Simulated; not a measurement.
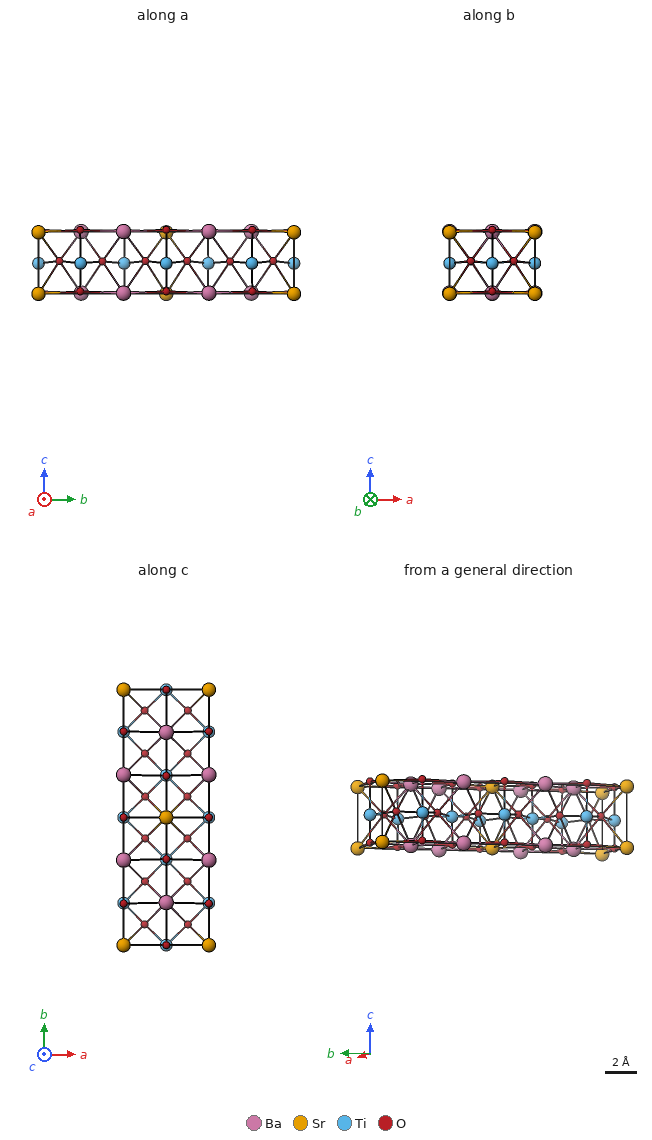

View along the a axis, along the b axis, along the c axis and from a general direction, drawn as a ball-and-stick model. The lines enclose the conventional unit cell; boundary atoms appear with their images.

The lattice constants are a = 5.593 Å, b = 16.756 Å, c = 4.037 Å, α = 90.00°, β = 90.00°, γ = 90.00°.

The composition is Ba₂SrTi₃O₉.

What kind of lattice is this?

Base-centred orthorhombic.

Which atoms are bonded to Ti?

Each Ti has six O in a distorted octahedral arrangement at about 1.8 to 2.2 Å.

How far does the bonding extend?

The bonds build a three-dimensional framework.

Starting structure: a structure listed in the Materials Project. A relaxation with the program, DFT r2SCAN, scalar-relativistic, plane waves, PAW gave the geometry drawn.

Time and hardware: the r2SCAN cell relaxation behind this (15 atoms in its input) took 17 min of wall time on 4 threads of Intel Xeon at 2.5 GHz (Skylake/Cascade Lake), with a peak memory of 2 GiB. The host was shared, and the program was a development build.
